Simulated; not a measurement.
```cif
data_structure
_symmetry_space_group_name_H-M 'P 1'
_symmetry_Int_Tables_number 1
_cell_length_a 5.4567
_cell_length_b 3.7638
_cell_length_c 9.4798
_cell_angle_alpha 90.000
_cell_angle_beta 97.616
_cell_angle_gamma 90.000
_cell_volume 192.98
loop_
_atom_site_label
_atom_site_type_symbol
_atom_site_fract_x
_atom_site_fract_y
_atom_site_fract_z
_atom_site_occupancy
Zr1 Zr 0.28556 0.25000 0.65630 1
Zr2 Zr 0.71444 0.75000 0.34370 1
Se1 Se 0.76309 0.25000 0.55475 1
Se2 Se 0.23691 0.75000 0.44525 1
Se3 Se 0.45641 0.25000 0.17343 1
Se4 Se 0.54359 0.75000 0.82657 1
Se5 Se 0.88497 0.25000 0.16776 1
Se6 Se 0.11503 0.75000 0.83224 1
```

Space group P2₁/m; started from the measured structure prototype, which need not be the ambient phase.

Method: DFT, PBE0, plane waves, PAW.

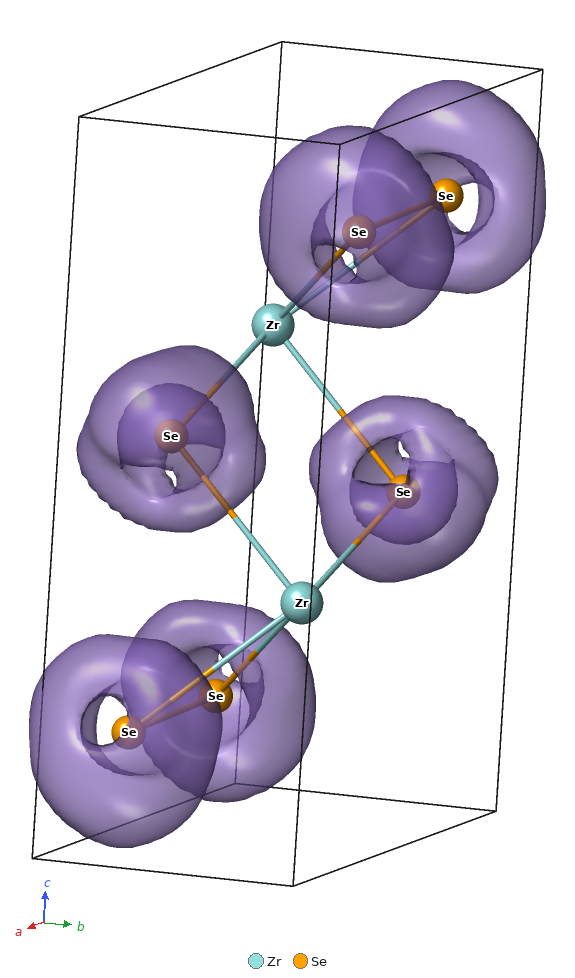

ZrSe3. Isosurface of the electron localisation function at 0.75 (purple), seen at an oblique angle. Only the valence region is drawn (cores and ρ < 0.01 e/Å³ removed). Sticks mark near contacts.

### Where are the electrons localised?

At this value the surface marks out six regions wrapped around Se (the valence shell of each), counted in one cell of 8 atoms. Any copies at cell faces, edges or corners count once. Profiles from the grid: Se–Se (2.35 Å): the ELF peaks at about 0.65 between the atoms. Zr–Se (2.73 Å): the ELF is about 0.55 at the midpoint.

Run time: a run of the PBE0 single point behind this (8 atoms in its input) took 81 s of wall time on 8 threads of Intel Xeon Platinum 8488C (Sapphire Rapids), with a peak memory of 4.5 GiB. Launch command: `dft run input.yaml --threads 8 --pin off --max-ram 20275MiB --backend cpu --events-out ev --progress --plain --runs-dir out`. The host was shared with other jobs. The program was a development build.
